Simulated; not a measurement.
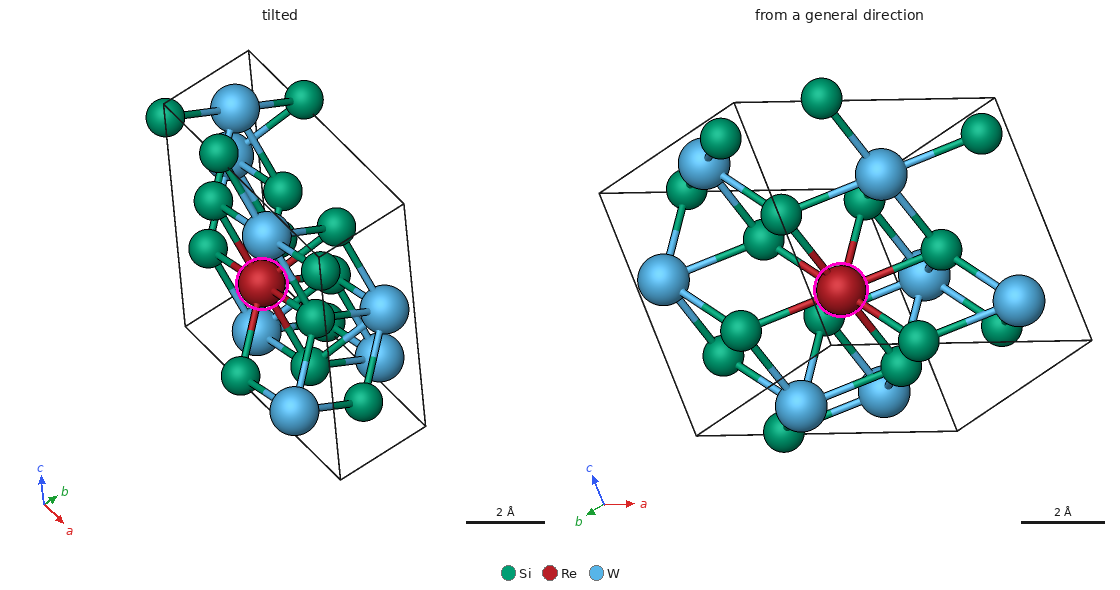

The crystal in a ball-and-stick representation, seen slightly off an axis and from a general direction. The lines enclose the supercell; boundary atoms appear with their images. The host is Si₂W, in a cell of 15 sites, and the cell is neutral. A ring marks the defect's site.

> Name the defect and give its surroundings.

Rhenium on a tungsten site (a substitutional impurity). It is bonded to ten Si at about 2.6 Å. Some metal-metal contacts may not be counted.

The atoms were relaxed in the host's cell with the program, DFT PBE, scalar-relativistic, plane waves, PAW.

Timing: the PBE relaxation behind this (15 atoms in its input) needed 70 s of wall time on 4 threads of Arm Neoverse V2, with a peak memory of 1.2 GiB. The machine was shared, so the time is rough. The program was a development build.
